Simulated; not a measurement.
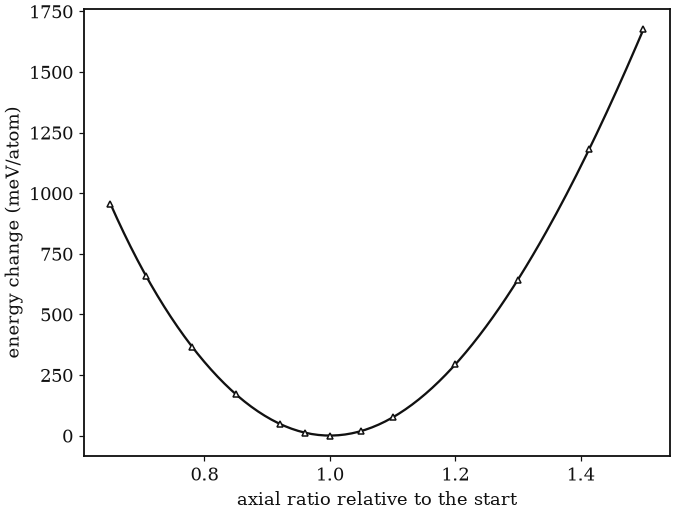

The plot gives the computed energy change against relative axial ratio.

How it was computed, with an electronic-structure code: deformation of a crystal at fixed volume, lengths along the axis scaled against those across it, fractional coordinates fixed, by plane-wave density functional theory with PAW datasets, free energies less that of the undisturbed cell, pressure positive in compression; scalar-relativistic. Level: PBE, no spin polarisation.

Q: For which of these solids was it computed?
A. Ta, Im-3m (No. 229), 18.0 Å³/atom, path trigonal
B. BN, F-43m (No. 216), 6.0 Å³/atom, path tetragonal
C. Ge, Fd-3m (No. 227), 22.6 Å³/atom, path trigonal

A: B, BN: energy change from 0 meV/atom to 1675 meV/atom. The others give: Ge, energy change from 0 meV/atom to 6633 meV/atom; Ta, energy change from 0 meV/atom to 9428 meV/atom.

For BN, limits of the calculation: gap closes along the scan on a mesh chosen for the insulator; reference crystal is not relaxed.

For Ge, limits of the calculation: atoms far too close at some points of the scan; reference crystal is not relaxed.

For Ta, limits of the calculation: atoms far too close at some points of the scan; reference crystal is not relaxed.

Cost: 35 of the runs behind this (PBE single point) needed 1.1 to 20 s of wall time each (median 7.1 s), on one thread of various AMD EPYC and Intel Xeon processors. Launch command: `dft run input.yaml --threads 1 --pin off --max-ram 2560MiB --backend cpu --events-out ev --progress --plain --runs-dir out`. The hosts were shared with other jobs. The program was a development build.
